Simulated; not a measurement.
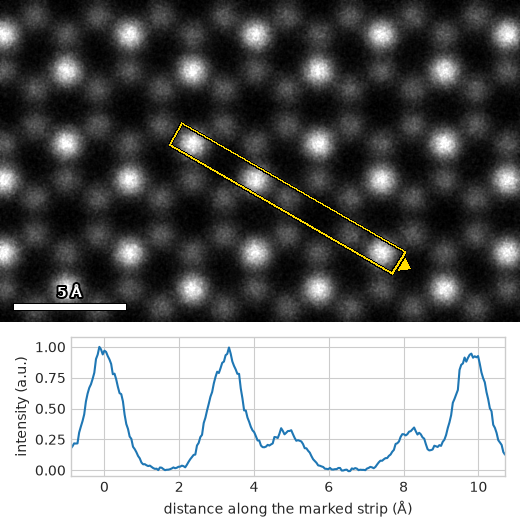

Z-contrast image of Mn$_{3}$Sn (P6_3/mmc, No. 194) along [001]. The image is simulated as a sum over atoms of Z^1.6, blurred by a 1.02 Å probe (no channelling). The probe carries 15 % of its weight in a tail 2.5 times as wide. Shot noise was added. Model: the geometry given to an electronic-structure calculation, possibly off equilibrium.

Space group P6_3/mmc (No. 194). a = 5.670 Å, b = 5.670 Å, c = 4.530 Å, α = 90.00°, β = 90.00°, γ = 120.00°
```csv
atom,site,symmetry,x,y,z
Mn,6h,mm2,0.8330,0.6660,0.2500
Sn,2c,-6m2,0.3333,0.6667,0.2500
```

The curve is the intensity along the marked strip, in the direction of its arrowhead, with zero distance at the first column. Brightness is counted from the darkest point of the image.

Assign the peaks of the line profile.

```csv
position (Å),atoms per repeat along the beam,height (% of the highest)
0.0,1 Sn,100
3.3,1 Sn,100
4.9,1 Mn,35
8.2,1 Mn,35
9.8,1 Sn,100
```

The run behind this (8 atoms in its input) took 5.6 s (wall time) on 2 threads (processor not recorded). The program was a development build.
